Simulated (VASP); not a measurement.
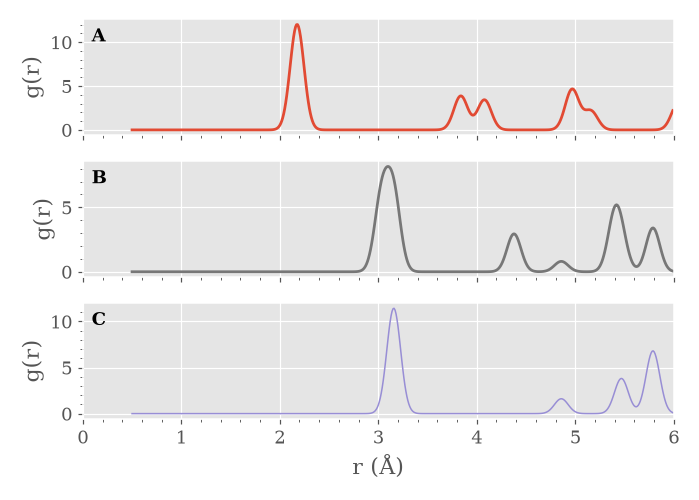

Calculated partial radial distribution functions of Nb₂N, each distance broadened by a Gaussian of σ = 0.07 Å. It is based on a cell listed in the Materials Project, as set up for an electronic-structure calculation.

```
Nb N
1.0
     3.15742    0.00000    0.00000
    -1.57871    2.73441    0.00000
     0.00000    0.00000    4.85669
Nb N
2 1
Direct
  0.33333 0.66667 0.74758
  0.66667 0.33333 0.25242
  0.00000 0.00000 0.50000
```

**The panels are unlabelled. Name the pair for each.**

panel A is Nb–N (first distance 2.18 Å); panel B is Nb–Nb (first distance 3.02 Å); panel C is N–N (first distance 3.16 Å).

**Tabulate the first and second shells, merging distances less than 0.12 Å apart and averaging over sites.**

| pair | first shell (Å) | neighbours in it | second shell (Å) | neighbours in the second |
| --- | --- | --- | --- | --- |
| Nb–N | 2.18 | 3 N per Nb | 3.84 | 3 |
| Nb–Nb | 3.02–3.16 | 12 Nb per Nb | 4.37–4.39 | 6 |
| N–N | 3.16 | 6 N per N | 4.86 | 2 |

The PBE single point behind this (3 atoms in its input) needed 37 s of wall time on one MPI rank of Intel Xeon 6975P-C (Granite Rapids). Launch command: `mpirun -np 1 vasp_std > vasp.out`. The host was shared with other jobs.
